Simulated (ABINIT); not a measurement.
## Run report: TiAl₃, geometry relaxation

TiAl₃ (I4/mmm, 4 atoms in the cell), computed with Kohn-Sham DFT of a periodic cell, PBE with D3, JTH PAW PBE v2.0, no spin polarisation (ABINIT 10.8.3).

The structure derives from a Materials Project entry. The input holds or restrains some coordinates.

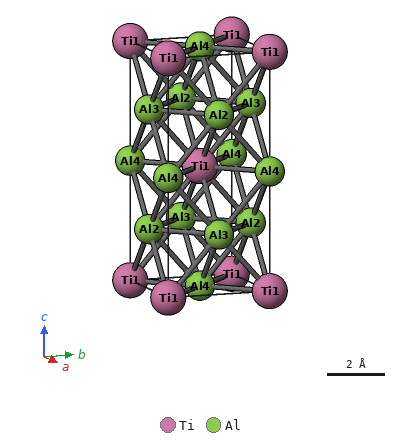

*The starting structure (ball-and-stick view of the cell 2 times as large as that of the calculation, set on its symmetry axes, seen slightly off an axis; atoms are numbered from 1 in the order of the input). An atom can appear more than once, as a periodic image.*

### Key numbers

| quantity | value |
| --- | --- |
| outcome | converged under the restraints of the input |
| space group (tolerance 0.01 Å) | I4/mmm (139) |
| electrons treated | 21 |
| free energy | −1770.4578 eV |
| dispersion energy | −1.0866 eV |
| gap on the k-point mesh | none (metallic) |
| pressure | 0.01 GPa |
| final volume | 61.84 Å³ |
| largest force (length of the vector) at the end, held atoms and coordinates included | under 0.001 eV/Å |
| final cell | a = 5.043 Å, b = 5.043 Å, c = 5.043 Å, α = 135.63°, β = 135.63°, γ = 64.56° |
| hardware | 1 thread of Arm Neoverse V1, 24 GiB of memory available, shared host |
| wall time | 96 s |
| peak memory | 0.12 GiB |

### Input file
```python
import json, os
import numpy as np
from ase.constraints import FixSymmetry
from ase.optimize import BFGS
from ase.filters import FrechetCellFilter
from ase.units import GPa
from ase.calculators.mixing import SumCalculator
from dftd3.ase import DFTD3
from ase.calculators.abinit import Abinit, AbinitProfile
from ase import Atoms

atoms = Atoms(['Ti', 'Al', 'Al', 'Al'],
              cell=[[-1.9111067713, 1.9111067713, 4.2806687947], [1.9111067713, -1.9111067713, 4.2806687947], [1.9111067713, 1.9111067713, -4.2806687947]],
              scaled_positions=[[0.0, 0.0, 0.0], [0.25, 0.75, 0.5], [0.75, 0.25, 0.5], [0.5, 0.5, 0.0]],
              pbc=True)

profile = AbinitProfile(command='abinit', pp_paths=[os.path.abspath('pseudos')])
params = dict(
    pps='pawxml', xc='PBE',
    chksymtnons=0,
    tolsym=1e-05,
    ecut=408.1708,
    pawecutdg=816.3416,
    pawxcdev=0,
    kptopt=1,
    ngkpt=[6, 6, 6],
    nshiftk=1,
    shiftk=[0.0, 0.0, 0.0],
    ixc=11,
    nband=15,
    occopt=3,
    tsmear=0.05,
    nstep=100,
    tolvrs=1e-09,
    prtwf=0,
    prtden=0,
    ecutsm=0.5,
)

atoms.calc = SumCalculator([Abinit(profile=profile, directory='run', **params), DFTD3(method='pbe', damping='d3zero')])
atoms.set_constraint(FixSymmetry(atoms, symprec=1e-4))
opt = BFGS(FrechetCellFilter(atoms), trajectory='opt.traj')
converged = opt.run(fmax=0.02, steps=30)
print('converged', converged)
print('cell (A)', np.round(atoms.cell[:], 5).tolist())
energy = atoms.get_potential_energy()
forces = atoms.get_forces()
stress = atoms.get_stress()
print(f'energy {energy:.6f} eV')
print('forces (eV/A)')
print(np.round(forces, 5))
print('stress (GPa, Voigt, tension positive)', np.round(stress / GPa, 4))
json.dump(dict(energy=energy, forces=forces.tolist(), stress=stress.tolist(), cell=atoms.cell.tolist(), frac=atoms.get_scaled_positions(wrap=False).tolist()), open('results.json', 'w'))
```

### File abinit.in
```
chksymtnons 0
ecut 408.1708 eV
ecutsm 0.5
ixc 11
kptopt 1
natom 4
nband 15
ngkpt
6 6 6
nshiftk 1
nsppol 1
nstep 100
occopt 3
pawecutdg 816.3416 eV
pawxcdev 0
prtden 0
prtwf 0
shiftk
0.0 0.0 0.0
tolsym 1e-05
tolvrs 1e-09
tsmear 0.05 eV
#Definition of the unit cell
acell
1.00000000000000 1.00000000000000 1.00000000000000 Angstrom
rprim
-1.90421328393890 1.90421328393890 4.26338424504619
1.90421328393890 -1.90421328393890 4.26338424504619
1.90421328393890 1.90421328393890 -4.26338424504619
chkprim 0 # Allow non-primitive cells
#Definition of the atom types
ntypat 2
znucl 13 22
#Enumerate different atomic species
typat
 2 1 1 1
pseudos "./pseudos/Al.GGA_PBE-JTH.xml,
./pseudos/Ti.GGA_PBE-JTH.xml"
#Definition of the atoms
xcart
0.00000000000000 0.00000000000000 0.00000000000000
3.59844159182507 -0.00000000000000 4.02831429617267
0.00000000000000 3.59844159182507 4.02831429617267
0.00000000000000 0.00000000000000 8.05662859234534
chkexit 1 # abinit.exit file in the running directory terminates after the current SCF
```

Command:
```bash
python run.py
```

### What the program printed
```
Step          Energy          fmax
BFGS:    0    -1770.455138        0.127135
BFGS:    1    -1770.455641        0.113467
BFGS:    2    -1770.457776        0.004259
converged True
cell (A) [[-1.90421, 1.90421, 4.26338], [1.90421, -1.90421, 4.26338], [1.90421, 1.90421, -4.26338]]
energy -1770.457776 eV
forces (eV/A)
[[ 0.  0.  0.]
 [ 0.  0. -0.]
 [-0. -0.  0.]
 [ 0.  0.  0.]]
stress (GPa, Voigt, tension positive) [-0.0392 -0.0392  0.0441 -0.      0.     -0.    ]
```

### Trajectory as extended XYZ (Å, eV, eV/Å), 3 frames, from step=0 to step=2
```
4
Lattice="-1.9111 1.9111 4.2807 1.9111 -1.9111 4.2807 1.9111 1.9111 -4.2807" Properties=species:S:1:pos:R:3:forces:R:3 step=0 energy=-1770.45514
Ti    0.0000    0.0000    0.0000    0.0000   0.0000   0.0000
Al    1.9111    0.0000    2.1403    0.0000   0.0000   0.0000
Al    0.0000    1.9111    2.1403    0.0000   0.0000   0.0000
Al    0.0000    0.0000    4.2807    0.0000   0.0000   0.0000
4
Lattice="-1.9103 1.9103 4.2787 1.9103 -1.9103 4.2787 1.9103 1.9103 -4.2787" Properties=species:S:1:pos:R:3:forces:R:3 step=1 energy=-1770.45564
Ti    0.0000    0.0000    0.0000    0.0000   0.0000   0.0000
Al    1.9103    0.0000    2.1394    0.0000   0.0000   0.0000
Al    0.0000    1.9103    2.1394    0.0000   0.0000   0.0000
Al    0.0000    0.0000    4.2787    0.0000   0.0000   0.0000
4
Lattice="-1.9042 1.9042 4.2634 1.9042 -1.9042 4.2634 1.9042 1.9042 -4.2634" Properties=species:S:1:pos:R:3:forces:R:3 step=2 energy=-1770.45778
Ti    0.0000    0.0000    0.0000    0.0000   0.0000   0.0000
Al    1.9042    0.0000    2.1317    0.0000   0.0000   0.0000
Al    0.0000    1.9042    2.1317    0.0000   0.0000   0.0000
Al    0.0000    0.0000    4.2634    0.0000   0.0000   0.0000
```

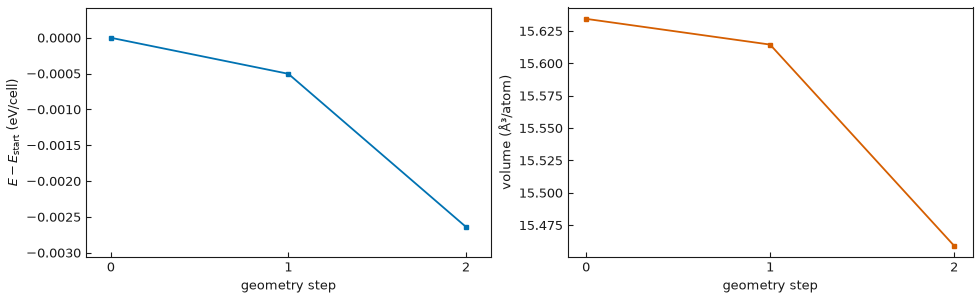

*Progress of the restrained relaxation, step by step (steps are counted from 0).*

The energy falls by 2.6 meV per cell of the calculation in 2 geometry steps. All forces vanish by symmetry, so only the cell relaxes. The atoms keep their places relative to the cell (all moves are under 0.005 Å). 
